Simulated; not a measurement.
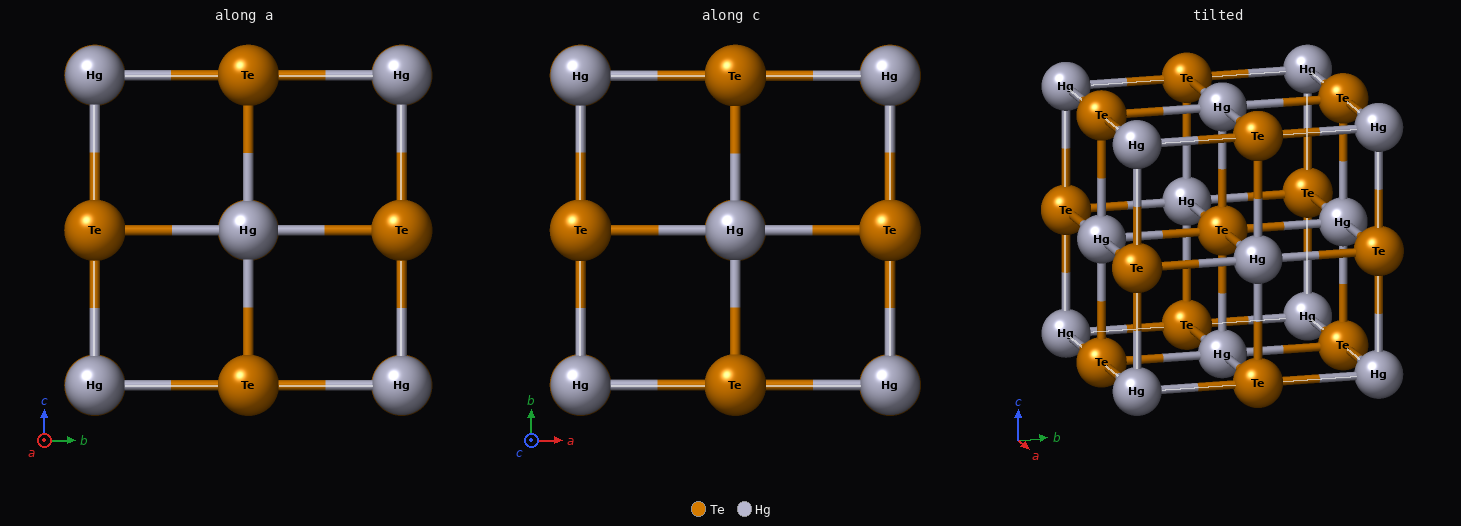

The crystal in a ball-and-stick representation, seen along the a axis, along the c axis and slightly off an axis. The frame is the drawn cell (a repeat of the simulation cell); atoms at its boundary are shown with their periodic copies. Cell: a = 5.785 Å, b = 5.785 Å, c = 5.843 Å, α = 90.00°, β = 90.00°, γ = 90.00°.

What can be read from this drawing?

- Formula: HgTe.
- Strictly the space group is I4/mmm (No. 139, within 0.01 Å). It is a distorted form of a face-centred cubic structure, space group Fm-3m (No. 225) within 0.25 Å: rock salt (NaCl type).
- It has 8 atoms to the cell (4 Hg, 4 Te).
- Te is linked to six Hg in an octahedral arrangement at about 2.9 Å. The Hg atoms are each bonded to six Te in an octahedral arrangement at about 2.9 Å.
- The bonds build a three-dimensional framework.

It goes back to a structure as deposited in the Crystallography Open Database. The cell was then strained or its atoms displaced on purpose. It went into a calculation with the program.

At this level of theory the cell isn't at rest (compressed, at 8 GPa), so its distances can differ from those at equilibrium, the more so the softer the solid.

Cost: the run behind this (2 atoms in its input) needed 21 s of wall time on one thread of Arm Neoverse V1, with a peak memory of 0.64 GiB. Launch command: `dft run input.yaml --threads 1 --pin off --max-ram 3072MiB --backend cpu --events-out ev --progress --plain --runs-dir out`. The host was shared with other jobs. The program was a development build.
